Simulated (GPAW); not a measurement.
System: HfO₂ (space group P4_2/nmc).

Calculation (GPAW 26.7.0): PAW DFT in plane waves, on a grid or in atomic orbitals, no spin polarisation; energies at scaled volumes of the given cell, shape and fractions fixed, counted from the fit's minimum, third-order Birch-Murnaghan fit. All runs: no spin polarisation.

k mesh 5×5×4; occupations Fermi–Dirac; smearing width 0.05 eV; potentials GPAW PAW data sets (gpaw data 1.2.1); wave cutoff 800 eV.

Describe the result: the energy against volume, with one curve for each functional. The cases: LDA; PBE.

The fitted equilibrium volumes, smallest first, are LDA 10.695, PBE 11.360 Å³/atom. The fitted bulk moduli, smallest first, are PBE 243.3, LDA 277.7 GPa.

LDA:
```csv
volume (Å³/atom),energy (meV/atom)
10.26,16.69
10.48,4.04
10.69,-0.01
10.91,3.70
11.13,14.32
11.35,31.22
11.57,53.70
```

PBE:
```csv
volume (Å³/atom),energy (meV/atom)
10.26,97.16
10.48,60.26
10.69,32.97
10.91,14.40
11.13,3.64
11.35,0.02
11.57,2.77
```

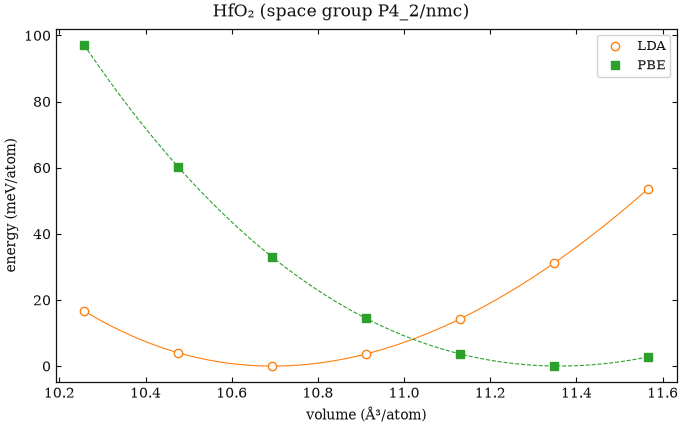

Note: the atomic fractions, and in a volume scan the shape, are frozen while scaling, which makes layered, chain and framework solids too stiff.

Wall time of the runs with 6 atoms in the input: PBE equation of state, 5.2 min; LDA equation of state, 5.6 min. They ran on one thread of Arm Neoverse V2. This isn't a like-for-like benchmark. The hosts were shared with other jobs.
